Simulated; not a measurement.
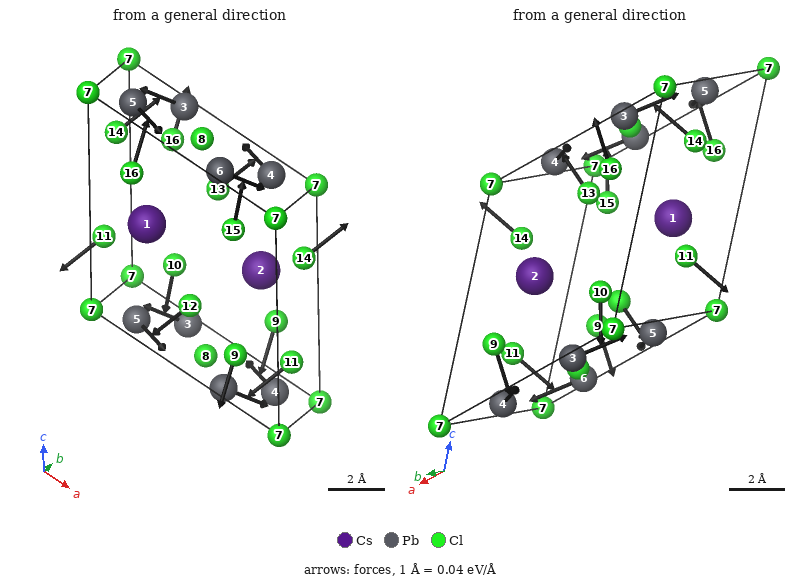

The image is a spheres-only drawing of a crystal, viewed from two general directions. The cell (the run's own, in a reduced setting) is drawn as a box. The arrows are the computed forces on the atoms.

System: CsPb₂Cl₅. Electronic-structure method: DFT, PBE0, plane waves, PAW. Parameters: plane-wave cutoff 420 eV, k-points about 0.27 Å⁻¹ apart, no spin polarisation.

> Are the atoms in equilibrium?

No. The atoms still feel forces of up to about 0.072 eV/Å, above a usual threshold of 0.01 to 0.03 eV/Å.

The model was built from a structure listed in the Materials Project. Earlier steps of the study may have refined or changed the cell and positions. A calculation with the program used it as input.

Cost: the PBE0 single point behind this (16 atoms in its input) needed 6.2 min of wall time on one NVIDIA H100 GPU, with 2 threads of AMD EPYC 7R13 (Zen 3). The host was shared with other jobs. The program was a development build.
